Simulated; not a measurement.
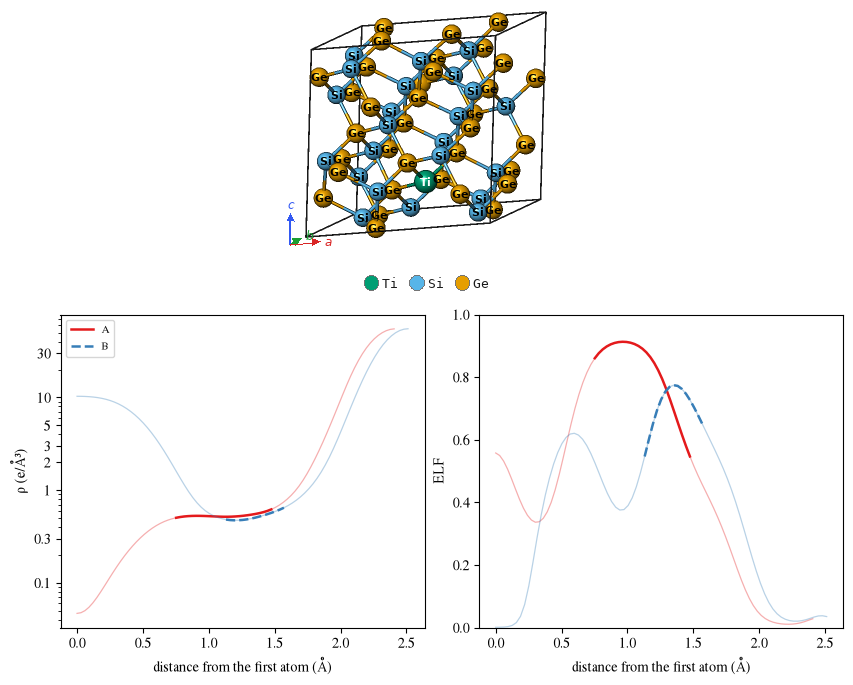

Figure. TiSi₂₃Ge₂₄ (cell with a defect). Valence charge density (pseudo) and electron localisation function along straight lines between neighbouring atoms. Thin, pale parts lie inside the atomic spheres. The structure is drawn too.

The program warned that a starting moment wasn't kept; spin-polarised, but the moments vanished.

Level of theory: DFT PBE, scalar-relativistic, plane waves, PAW.

The density is the valence pseudo-density of a PAW calculation; it isn't the true density close to the nuclei.

Which curve belongs to which contact (Si–Ge and Ti–Ge)? The first atom named is at distance zero.

Curve A: Si–Ge (2.41 Å): ρ is about 0.52 e/Å³ halfway; the ELF peaks at about 0.90 between the atoms, as expected for a covalent bond. Curve B: Ti–Ge (2.51 Å): the density is about 0.48 e/Å³ at the midpoint; the ELF peaks at about 0.75 between the atoms.

Time and hardware: a run of the PBE relaxation behind this (48 atoms in its input) took 6.4 min (wall time) on 4 threads of Arm Neoverse V1, with a peak memory of 4.8 GiB. The host was shared, so the time is rough. The program was a development build.
